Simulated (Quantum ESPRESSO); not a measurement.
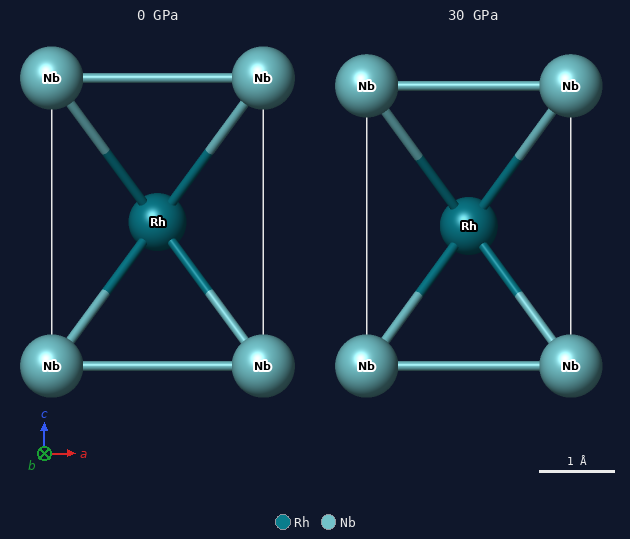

Crystalline NbRh (set up in P4/mmm), relaxed (cell and atoms) at several target pressures. The picture shows the first and the last member. The picture is a ball-and-stick view of the cell of the calculation, seen along the b axis.

Computed with Quantum ESPRESSO 7.5: PBEsol, GBRV 1.5 PBEsol. Settings: plane-wave cutoff 707.5 eV; k-point mesh 9 × 9 × 7; occupations fermi-dirac; smearing width 0.05 eV; no spin polarisation.

```tsv
pressure (GPa)	volume (Å³/atom)	a (Å)	c (Å)
0	15.291	2.822	3.841
2	15.169	2.813	3.833
5	14.994	2.802	3.820
10	14.725	2.784	3.801
20	?	?	?
30	13.850	2.723	3.737
```

> Estimate the missing row from the others, and compare with the calculation.

Murnaghan's form V = V₀(1 + B′P/B₀)^(−1/B′), with V₀ = 15.291 Å³ from the row at zero pressure, fits the other rows with B₀ = 245 GPa and B′ = 4.17 (largest miss 0.001 Å³). At 20 GPa it gives 15.291 × (1 + 4.17 × 20/245)^(−1/4.17) = 14.254 Å³ per atom. The calculation gives 14.254 Å³/atom (a = 2.751 Å, c = 3.767 Å). The estimate is right to the digits shown. From the first member to the last: Rh–Rh 2.822 → 2.723 Å, Nb–Nb 2.822 → 2.723 Å, Nb–Rh 2.769 → 2.683 Å.

The whole series:

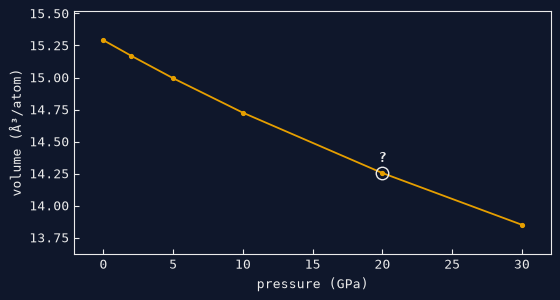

Each member starts from this one structure; whether another phase lies lower wasn't checked.

Timing: 6 timed runs behind this (PBEsol cell relaxation; inputs of 2 atoms) took 77 s to 1.7 min of wall time each (median 89 s), on 2 MPI ranks of Arm Neoverse V1. Launch command: `OMP_NUM_THREADS=1 mpirun -n 2 pw.x -nk 2 -in pw.in > pw.out`. The hosts were shared, so the times are rough.
